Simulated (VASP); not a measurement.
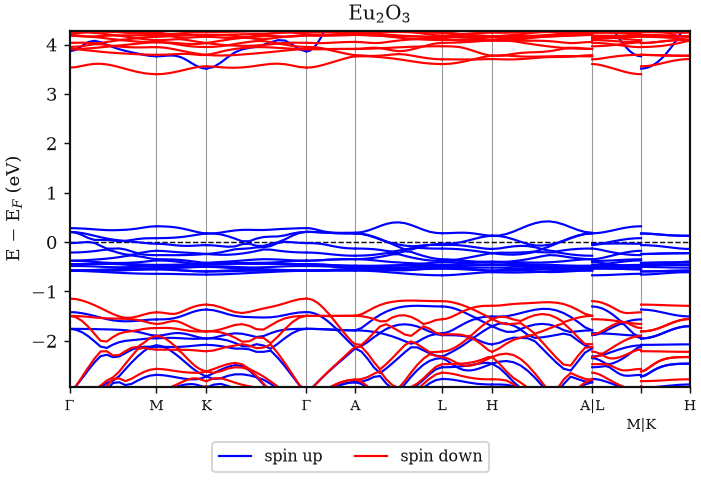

Band structure of Eu₂O₃, space group P-3m1, 5 atoms in the cell (a = 3.788 Å, c = 5.821 Å (hexagonal axes)). Computed with VASP: PBE, VASP PAW PBE potentials, release 64 (Eu, O), collinear spin, ferromagnetic start, no spin-orbit coupling, 8×8×5 k mesh, 520 eV cutoff, Fermi-Dirac smearing of 0.05 eV. Energies are counted from the Fermi level.

A half-metal: spin-up bands cross the Fermi level, while the spin-down bands leave a gap of 4.54 eV along the path around it. The cell's moment is 12.0 μB, a whole number as a half-metal requires. At H the nearest levels lie 0.14 eV below and 0.13 eV above the Fermi level. 13 bands within 1.5 eV of the Fermi level are narrower than 0.3 eV along the path; they lie between −0.7 and 0.4 eV and signal localised states.

The run ends ferromagnetic, with 12.00 μB a cell. Without U or exact exchange the open f shell lies at the Fermi level, which spoils levels, moments and volumes. Spin-orbit coupling is left out, which matters for Eu. The magnetic state is the one that this start led to; another may lie lower. Most measured crystals of this composition in the Crystallography Open Database have another space group (No. 206). Bands are joined in order of energy, so crossings between the computed points show as kinks or gaps.

The PBE band structure behind this (5 atoms in its input) took 21 min on one MPI rank of AMD EPYC 9R45 (Zen 5). Command: `mpirun -np 1 vasp_std > vasp.out`. The host was shared with other jobs, which can slow a run.
